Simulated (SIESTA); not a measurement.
## Energy of ZrS2 along an even scaling of the cell

System: ZrS2 (3 atoms in the cell).
Method: Kohn-Sham DFT of a periodic cell, PBE, PseudoDojo 0.4 standard, converted to PSML, no spin polarisation (SIESTA 5.4.2).

The 7 runs differ only in the geometry, by an even scaling of the cell at fixed fractional positions. The structure derives from a Materials Project entry.

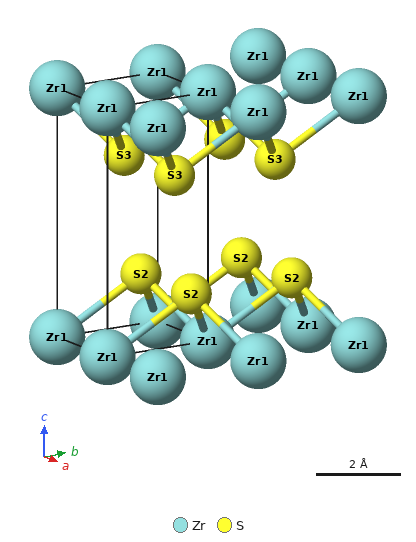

Figure 1. The structure of run 4 (ball-and-stick view of the cell of the calculation, repeated 2 × 2 × 1, seen slightly off an axis; atoms are numbered from 1 in the order of the input).

### Input of run 4
```
SystemName                      ZrS2
SystemLabel                     ZrS2
NumberOfSpecies                 2
NumberOfAtoms                   3
%block ChemicalSpeciesLabel
  1  40 Zr
  2  16 S
%endblock ChemicalSpeciesLabel

LatticeConstant                 1.0 Ang
%block LatticeVectors
     3.6913825498     0.0000000000     0.0000000000
    -1.8456912749     3.1968310632     0.0000000000
     0.0000000000     0.0000000000     6.0410770100
%endblock LatticeVectors
AtomicCoordinatesFormat         Fractional
%block AtomicCoordinatesAndAtomicSpecies
     0.0000000000     0.0000000000     0.0000000000  1  Zr
     0.3333333333     0.6666666667     0.2379099700  2  S
     0.6666666667     0.3333333333     0.7620900300  2  S
%endblock AtomicCoordinatesAndAtomicSpecies

%block kgrid.MonkhorstPack
    8   0   0  0.0
    0   8   0  0.0
    0   0   5  0.0
%endblock kgrid.MonkhorstPack
XC.Functional                   GGA
XC.Authors                      PBE
PAO.BasisSize                   TZP
PAO.EnergyShift                 0.002 Ry
Mesh.Cutoff                     800 Ry
OccupationFunction              FD
ElectronicTemperature           0.05 eV
MaxSCFIterations                120
SCF.MustConverge                false
SCF.Mixer.Method                Pulay
SCF.Mixer.Weight                0.25
SCF.Mixer.History               8
SCF.DM.Tolerance                5.0e-05
SCF.H.Tolerance                 1.0e-03 eV
WriteForces                     true
Charge.Mulliken                 end
```

Command:
```bash
siesta < ZrS2.fdf > ZrS2.out 2>&1
```

Run 2 differs from it as follows:
```diff
-     3.6913825498     0.0000000000     0.0000000000
-    -1.8456912749     3.1968310632     0.0000000000
-     0.0000000000     0.0000000000     6.0410770100
+     3.6414928861     0.0000000000     0.0000000000
+    -1.8207464431     3.1536253471     0.0000000000
+     0.0000000000     0.0000000000     5.9594308256
```

### Results, with one run withheld

```csv
run,volume per atom (Å³),"free energy per atom, from the lowest run given (meV)",pressure (GPa),gap on the mesh (eV)
1,22.337,41.75,7.95,0.88
2,22.813,?,?,?
3,23.288,8.63,3.38,0.91
4,23.763,1.54,1.43,0.92
5,24.238,0.00,−0.35,0.93
6,24.714,3.47,−1.95,0.94
7,25.189,11.45,−3.40,0.95
```

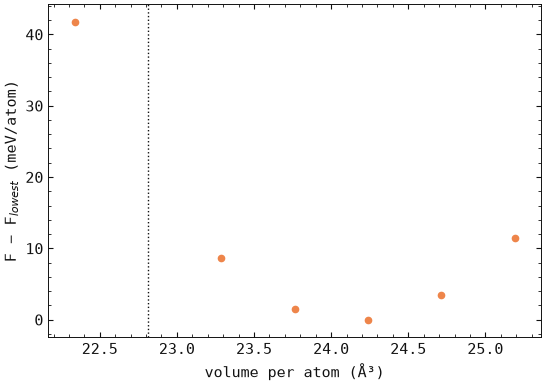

Figure 2. Free energy per atom of the runs given; the dotted line marks run 2.

Fit the runs given and predict run 2.

A cubic polynomial in V^(−2/3) (the Birch–Murnaghan form), fitted to the 6 runs given, misses them by at most 0.01 meV per atom. With x = V^(−2/3) − 0.12055 Å⁻², it reads F = 0.60748 + 1717.2 x + 1.0339e+06 x² + 90688 x³ (meV per atom). At run 2 it gives 21.79 meV per atom, and the run itself gives 21.80. The slope of the fit gives a pressure −dF/dV of 5.54 GPa there, and the run prints 5.54 GPa. The fit has its minimum at 24.141 Å³ per atom, where V d²F/dV² gives 87.4 GPa. Cell shape and fractional positions are held, so this is the stiffness under even scaling; the relaxed bulk modulus wasn't computed and can be far lower in a crystal of layers, chains or molecules like this one. The gap on the mesh goes, without turning, from 0.88 eV in run 1 to 0.95 eV in run 7; run 2 has 0.90 eV. These are gaps of this functional on this mesh, which can miss the band edges; they aren't the measured gap.

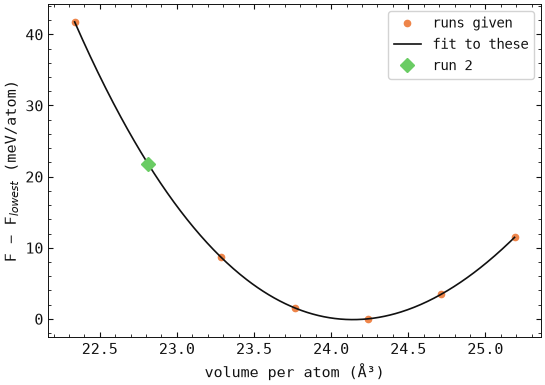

Figure 3. The fit and the withheld run.

### Some lines of the output (run 2)
```
[...]
outcell: Cell volume (Ang**3)        :     68.4375
stepf: Fermi-Dirac step function
siesta: Etot    =     -1980.549041
siesta: FreeEng =     -1980.549041
        iscf     Eharris(eV)        E_KS(eV)     FreeEng(eV)     dDmax    Ef(eV) dHmax(eV)
siesta: E_KS(eV) =            -1982.1075
siesta: E_KS - E_eggbox =     -1982.1075
siesta: Etot    =     -1982.107476
siesta: FreeEng =     -1982.107483
siesta:         Fermi =      -6.025034
siesta: Cell volume =         68.437533 Ang**3
    Orbital volume contribution        =           4.081958 eV
```

Notes: Points of doubt noted for this run: mulliken charges mean little with such far-reaching orbitals. With a small basis of atomic orbitals these values can differ much from converged plane-wave results.

Time and hardware: 7 timed runs behind this (PBE single point; inputs of 3 atoms) took 2 to 2.5 min of wall time each (median 2.2 min), on one thread of Intel Xeon Platinum 8259CL (Skylake/Cascade Lake). The hosts were shared, so the times are rough.
